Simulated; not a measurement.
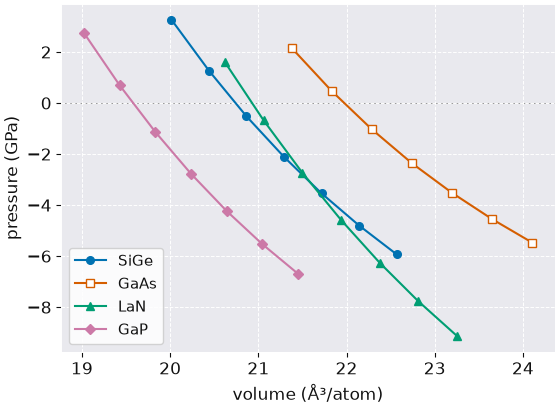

The plot gives the computed pressure against volume, with one curve for each compound, for GaAs, GaP, LaN and SiGe (all in space group P6_3mc (No. 186)).

Method: plane-wave DFT, no spin polarisation; energies at scaled volumes of the given cell, shape and fractions fixed, counted from the fit's minimum, third-order Birch-Murnaghan fit. Level: LDA.

- occupations: Fermi–Dirac
- smearing width: 0.05 eV
- potentials: built-in PAW
- wave cutoff: 420 eV
- density cutoff: 1680 eV

Settings that differ: SiGe: k mesh 8×8×4; GaAs: k mesh 8×8×4; LaN: k mesh 8×8×5; GaP: k mesh 8×8×4.

Q: Order the curves by fitted equilibrium volume, smallest first.

A: GaP 19.576, SiGe 20.736, LaN 20.926, GaAs 21.967 Å³/atom.

Q: Order the curves by fitted bulk modulus, smallest first.

A: GaAs 74.3, SiGe 85.0, GaP 90.0, LaN 106.8 GPa.

Q: For SiGe: how does the pressure vary with volume?

A: It falls from 3.27 GPa at volume 20.01 Å³/atom to −5.93 GPa at 22.57 Å³/atom, and changes sign near 20.74 Å³/atom.

Limits of the calculation: shape and atomic fractions are frozen while scaling, which makes layered, chain and framework solids too stiff.

Cost: 4 timed runs behind this (LDA equation of state; inputs of 4 atoms) needed 24 to 34 s of wall time each, on 1 to 2 threads of various Arm Neoverse and Intel Xeon processors. The hosts were shared, and the program was a development build.
